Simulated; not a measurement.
System: LiGaO2, space group R-3m, 4 atoms in the cell.

```cif
data_structure
_symmetry_space_group_name_H-M 'P 1'
_symmetry_Int_Tables_number 1
_cell_length_a 5.1066
_cell_length_b 5.1066
_cell_length_c 5.1066
_cell_angle_alpha 33.124
_cell_angle_beta 33.124
_cell_angle_gamma 33.124
_cell_volume 35.39
loop_
_atom_site_label
_atom_site_type_symbol
_atom_site_fract_x
_atom_site_fract_y
_atom_site_fract_z
_atom_site_occupancy
Li1 Li 0.00000 0.00000 0.00000 1
Ga1 Ga 0.50000 0.50000 0.50000 1
O1 O 0.24170 0.24170 0.24170 1
O2 O 0.75830 0.75830 0.75830 1
```

Computed with an electronic-structure code: DFT, PBE, all-electron LAPW, scalar-relativistic, no spin polarisation, 10×10×10 k mesh.

What does the calculation give for the electronic structure? The path is Γ–T–H2–H0–L–Γ–S0–S2–F.

An insulator. The gap along this path is 4.11 eV and indirect, from the valence-band top between Γ and S0 to the conduction-band bottom at Γ; the smallest direct gap is 4.29 eV, at Γ. The top valence band spans 0.8 eV and the lowest conduction band 4.0 eV. The direct gaps are 4.29 eV at Γ, 8.66 eV at S0 and 8.66 eV at S2.

The cell is at 6 GPa in this functional.

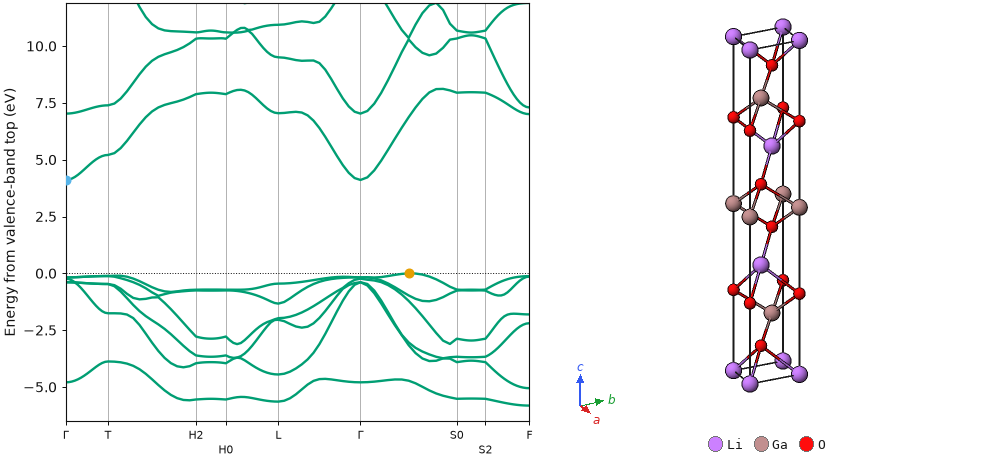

Band structure, beside the structure. Energies are counted from the top of the valence band. The path runs straight from each named point to the next.

Time and hardware: the run behind this (4 atoms in its input) took 92 s on one thread of Arm Neoverse V1, with a peak memory of 0.79 GiB. The command was `dft run input.yaml --threads 1 --pin off --max-ram 3072MiB --backend cpu --events-out ev --progress --plain --runs-dir out`. The host was shared, so the time is rough. The program was a development build.
